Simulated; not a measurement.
## Geometry relaxation, with input and output: SnO$_{2}$ (part 2 of 2)

The same run, continued: SnO$_{2}$ (P6₄22, 9 atoms in the cell); DFT LDA, scalar-relativistic, plane waves, PAW, no spin polarisation; cutoff 420 eV, 6×6×4 k-mesh, Gaussian smearing of 0.02 eV. The structure was made by swapping elements on the sites of another compound; it need not be a known phase. It belongs to a series of runs on one base structure; here: Si -> Sn on all its sites, cell and atoms relaxed.

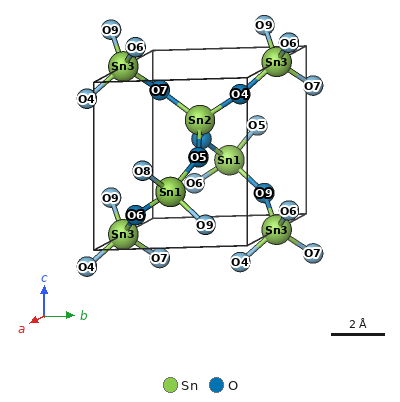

*The geometry at step 2 of the log (ball-and-stick view of the cell of the calculation, seen slightly off an axis; neighbours outside the cell are drawn fainter; atoms are numbered from 1 in the order of the input).*

**Output, continued**
```
  k-point 0: bands = ["-19.1432", "-19.0368", "-19.0368", "-18.9465", "-18.9465", "-18.4588", "-18.4588", "-18.4373", "-18.3430", "-18.2418", "-18.1980", "-18.1980", "-18.1817", "-18.1817", "-18.1424", "-16.0563", "-14.3862", "-14.3862", "-13.8604", "-13.8604", "-13.5395", "-5.7840", "-5.7840", "-2.8849", "-2.3375", "-2.0467", "-2.0467", "-0.7665", "-0.5909", "-0.1152", "-0.1152", "0.4572", "0.4572", "0.6413", "0.6413", "0.6877", "0.8114", "0.8114", "0.8936", "2.9647", "7.0227", "7.0227", "8.6000", "8.6670", "8.8589", "8.8589", "9.2948", "9.2948"]
  k-point 1: bands = ["-19.1339", "-19.0731", "-19.0314", "-19.0095", "-18.8136", "-18.5030", "-18.4844", "-18.4223", "-18.3542", "-18.2348", "-18.2060", "-18.2054", "-18.1755", "-18.1726", "-18.1463", "-15.9068", "-14.9657", "-13.9447", "-13.9142", "-13.7482", "-13.5659", "-6.5720", "-4.7151", "-2.8809", "-2.6904", "-2.5038", "-1.5484", "-0.7009", "-0.3976", "-0.3694", "0.1419", "0.3086", "0.4365", "0.4628", "0.5819", "0.6063", "0.6938", "0.9007", "0.9011", "3.5188", "5.8682", "7.9836", "8.6524", "8.8388", "8.8807", "9.1276", "9.2029", "9.3365"]
  k-point 2: bands = ["-19.1085", "-19.1085", "-19.0605", "-18.9993", "-18.6519", "-18.6519", "-18.4936", "-18.3838", "-18.3838", "-18.2211", "-18.2211", "-18.2093", "-18.1720", "-18.1575", "-18.1575", "-15.5095", "-15.5095", "-13.9758", "-13.7255", "-13.6406", "-13.6406", "-6.8690", "-3.5906", "-3.5906", "-2.7860", "-2.7860", "-1.2989", "-0.5594", "-0.5594", "0.0348", "0.0348", "0.2593", "0.2663", "0.2663", "0.4668", "0.6239", "0.6951", "0.9137", "0.9137", "4.6400", "4.6400", "8.5234", "8.7997", "8.7997", "8.9085", "9.1665", "9.1665", "9.9707"]
  k-point 20: bands = ["-19.1279", "-19.0349", "-19.0349", "-18.9173", "-18.9173", "-18.5690", "-18.4427", "-18.4253", "-18.4253", "-18.2236", "-18.2008", "-18.2008", "-18.1783", "-18.1783", "-18.1577", "-15.5141", "-14.6504", "-14.6504", "-13.8660", "-13.8660", "-13.6028", "-5.2332", "-5.2332", "-4.2713", "-2.0616", "-2.0616", "-1.9375", "-0.8121", "-0.5130", "-0.5130", "0.2312", "0.3508", "0.3508", "0.6413", "0.6413", "0.6885", "0.7441", "0.7997", "0.7997", "4.4466", "6.4627", "6.4627", "7.9163", "8.3577", "8.3577", "9.7999", "9.7999", "10.6557"]
--- Relaxed structure (2 steps of the walk, 2 accepted, 1 SCFs on fresh bases) ---
  F+E_penalty+E_count = -20965.42644091 eV   max|allowed force component| = 6.990e-3 eV/Å   (the final SCF, on the basis selected at the relaxed cell)
  cell:  # Å, volume = 198.1636 Å³
    - [5.901825955667993, 2.8901204091697047e-11, -3.24745396707726e-35]
    - [-2.9509129778590264, 5.1111312063084045, 5.842293433247582e-35]
    - [3.621187952203327e-35, 5.431781928304991e-35, 6.569319822512896]
  atoms:
    - { symbol: Sn, position: [5.551115123125783e-17, 0.5, 0.3333333333333333] }
    - { symbol: Sn, position: [0.5000000000000001, 0.5000000000000001, 0.6666666666666666] }
    - { symbol: Sn, position: [0.49999999999999994, 9.438867496963101e-21, 1.6277311541735112e-35] }
    - { symbol: O, position: [0.6067117538532322, 0.8033558769266161, 0.8333333333333333] }
    - { symbol: O, position: [0.803355876926616, 0.6067117538532322, 0.49999999999999994] }
    - { symbol: O, position: [0.803355876926616, 0.196644123073384, 0.16666666666666666] }
    - { symbol: O, position: [0.39328824614676783, 0.19664412307338394, 0.8333333333333333] }
    - { symbol: O, position: [0.196644123073384, 0.39328824614676794, 0.49999999999999994] }
    - { symbol: O, position: [0.19664412307338403, 0.8033558769266161, 0.16666666666666666] }
```

**Trajectory as extended XYZ (Å, eV, eV/Å), 3 frames, from step=1 to step=3**
```
9
Lattice="5.8949 0.0000 0.0000 -2.9475 5.1051 0.0000 0.0000 0.0000 6.5733" Properties=species:S:1:pos:R:3:forces:R:3 step=1 energy=-20965.42603 pressure_GPa=0.10
Sn   -1.4737    2.5526    2.1911    0.0000   0.0000   0.0000
Sn    1.4737    2.5526    4.3822    0.0000   0.0000   0.0000
Sn    2.9475    0.0000    0.0000    0.0000   0.0000   0.0000
O     1.2107    4.1024    5.4778   -0.0040  -0.0023   0.0000
O     2.9475    3.0997    3.2867    0.0000  -0.0046   0.0000
O     4.1581    1.0027    1.0956   -0.0040   0.0023   0.0000
O     1.7368    1.0027    5.4778    0.0040   0.0023   0.0000
O     0.0000    2.0055    3.2867    0.0000   0.0046   0.0000
O    -1.2107    4.1024    1.0956    0.0040  -0.0023   0.0000
9
Lattice="5.9018 0.0000 0.0000 -2.9509 5.1111 0.0000 0.0000 0.0000 6.5693" Properties=species:S:1:pos:R:3:forces:R:3 step=2 energy=-20965.42505 pressure_GPa=-0.01
Sn   -1.4755    2.5556    2.1898    0.0000   0.0000   0.0000
Sn    1.4755    2.5556    4.3795    0.0000   0.0000   0.0000
Sn    2.9509    0.0000    0.0000    0.0000   0.0000   0.0000
O     1.2101    4.1061    5.4744   -0.0060  -0.0035   0.0000
O     2.9509    3.1010    3.2847    0.0000  -0.0070   0.0000
O     4.1610    1.0051    1.0949   -0.0060   0.0035   0.0000
O     1.7408    1.0051    5.4744    0.0060   0.0035   0.0000
O     0.0000    2.0101    3.2847    0.0000   0.0070   0.0000
O    -1.2101    4.1061    1.0949    0.0060  -0.0035   0.0000
9
Lattice="5.9018 0.0000 0.0000 -2.9509 5.1111 0.0000 0.0000 0.0000 6.5693" Properties=species:S:1:pos:R:3:forces:R:3 step=3 energy=-20965.42644 pressure_GPa=0.00
Sn   -1.4755    2.5556    2.1898    0.0000   0.0000   0.0000
Sn    1.4755    2.5556    4.3795    0.0000   0.0000   0.0000
Sn    2.9509    0.0000    0.0000    0.0000   0.0000   0.0000
O     1.2101    4.1061    5.4744   -0.0061  -0.0035   0.0000
O     2.9509    3.1010    3.2847    0.0000  -0.0070   0.0000
O     4.1610    1.0051    1.0949   -0.0061   0.0035   0.0000
O     1.7408    1.0051    5.4744    0.0061   0.0035   0.0000
O     0.0000    2.0101    3.2847    0.0000   0.0070   0.0000
O    -1.2101    4.1061    1.0949    0.0061  -0.0035   0.0000
```

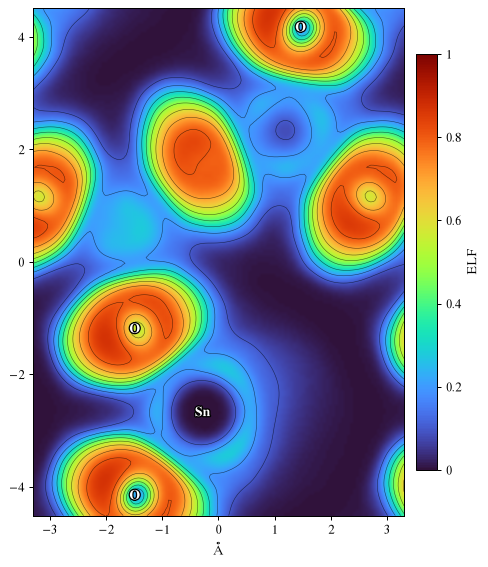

*Electron localisation function on the (011) plane of the conventional cell.*

Sn–O (1.92 Å): the ELF is about 0.25 at the midpoint. The plotted fields are those of the smooth pseudo-waves, so they aren't physical inside the PAW spheres.

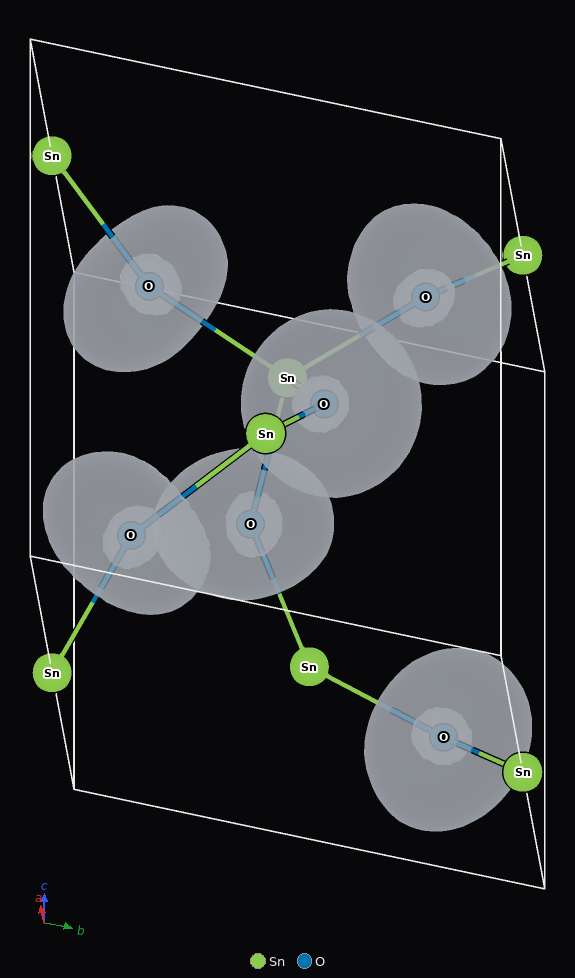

*Isosurface of the electron localisation function at 0.65 (grey), seen at an oblique angle. Core shells and regions of very low density are left out. Sticks mark near contacts. The outline is the cell set on symmetry axes.*

Along the contacts the grid gives the following. Sn–O (1.92 Å): the ELF is about 0.25 at the midpoint.

The run was set up as follows.

**Input**
```yaml
crystal:
  lattice:
    - [5.8949108503, 0.0, 0.0]
    - [-2.9474554252, 5.1051425494, 0.0]
    - [0.0, 0.0, 6.5733280184]
  atoms:
    - { symbol: Sn, position: [0.0, 0.5, 0.3333333333] }
    - { symbol: Sn, position: [0.5, 0.5, 0.6666666667] }
    - { symbol: Sn, position: [0.5, 0.0, 0.0] }
    - { symbol: O, position: [0.6071642333, 0.8035821166, 0.8333333333] }
    - { symbol: O, position: [0.8035821166, 0.6071642333, 0.5] }
    - { symbol: O, position: [0.8035821166, 0.1964178834, 0.1666666667] }
    - { symbol: O, position: [0.3928357667, 0.1964178834, 0.8333333333] }
    - { symbol: O, position: [0.1964178834, 0.3928357667, 0.5] }
    - { symbol: O, position: [0.1964178834, 0.8035821166, 0.1666666667] }
basis:
  ecutwfc: 420
kpoints:
  mp_grid: { grid: [6, 6, 4] }
hamiltonian:
  xc: lda
scf:
  occupations: { method: gaussian, width: 0.02 }
output:
  forces: true
  stress: true
  eigenvalues: true
  write_density: true
  write_potential: true
  elf: true
  volumetric_format: npy
relax:
  adjacent_minimum: "off"
  f_tol: 0.01
  max_steps: 60
  cell: { stress_tol: 0.1 }
```

Launched with:
```bash
dft run input.yaml --threads 2 --pin off --max-ram 5120MiB --backend cpu --events-out ev --progress --plain --runs-dir out
```

**Results in brief**

| quantity | value |
| --- | --- |
| outcome | converged |
| space group (tolerance 0.01 Å) | P6₄22 (181) |
| electrons treated | 78 |
| free energy | −20965.4264 eV |
| Fermi energy | 1.954 eV |
| gap on the k-point mesh | 2.02 eV |
| pressure | 0.00 GPa |
| final volume | 198.16 Å³ |
| largest force (length of the vector) at the end | 0.007 eV/Å |
| final cell | a = 5.902 Å, b = 5.902 Å, c = 6.569 Å, α = 90.00°, β = 90.00°, γ = 120.00° |
| hardware | 2 threads of Oxide Virtual Turin-like (Zen 5), 32 GiB of memory available, shared host |
| wall time | 20 s (CPU time 38 s) |
| peak memory | 0.53 GiB |
